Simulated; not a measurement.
The coordinates of a crystal:

```yaml
crystal:
  lattice:
    - [3.12348, 0.00000, 0.00000]
    - [-1.56174, 2.70501, 0.00000]
    - [0.00000, 0.00000, 18.21677]
  atoms:
    - { symbol: N, position: [0.33333, 0.66667, 0.60107] }
    - { symbol: Ta, position: [0.33333, 0.66667, 0.79711] }
    - { symbol: Ta, position: [0.00000, 0.00000, 0.65044] }
    - { symbol: N, position: [0.66667, 0.33333, 0.72592] }
    - { symbol: Ta, position: [0.66667, 0.33333, 0.93498] }
    - { symbol: N, position: [0.00000, 0.00000, 0.86929] }
    - { symbol: Ta, position: [0.33333, 0.66667, 0.06502] }
    - { symbol: N, position: [0.33333, 0.66667, 0.27408] }
    - { symbol: N, position: [0.00000, 0.00000, 0.13071] }
    - { symbol: Ta, position: [0.66667, 0.33333, 0.20289] }
    - { symbol: N, position: [0.66667, 0.33333, 0.39893] }
    - { symbol: Ta, position: [0.00000, 0.00000, 0.34956] }
```

**Characterise the structure given above.**

It has the composition TaN. Space group P-3m1 (No. 164), lattice primitive hexagonal. One cell contains 6 Ta, 6 N, 12 atoms in all.

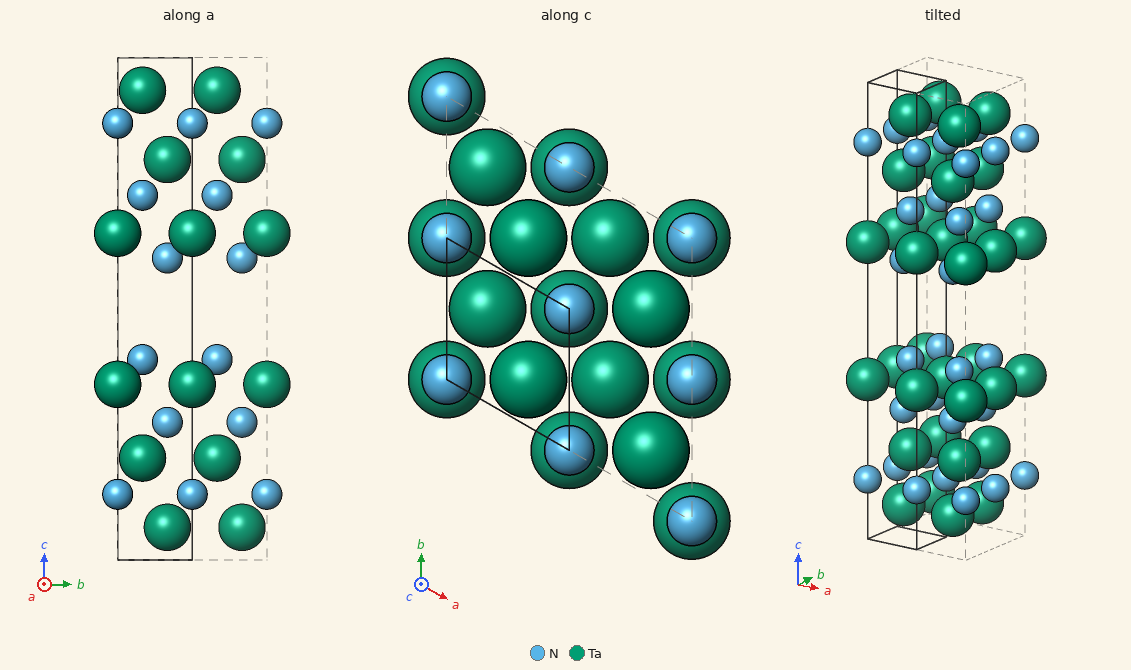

View along the a axis, along the c axis and slightly off an axis, drawn as a spheres-only model. The structure is repeated 2×2×1 times; solid lines mark one conventional unit cell.

The starting point was a structure based on an entry of the Crystallography Open Database. What is shown is the relaxed result from DFT PBE, scalar-relativistic, plane waves, PAW.

Time and hardware: the PBE cell relaxation behind this (12 atoms in its input) needed 4.1 min on 2 threads of Intel Xeon Platinum 8488C (Sapphire Rapids), with a peak memory of 0.76 GiB. Command: `dft run input.yaml --threads 2 --pin off --max-ram 5120MiB --backend cpu --events-out ev --progress --plain --runs-dir out`. The host was shared with other jobs. The program was a development build.
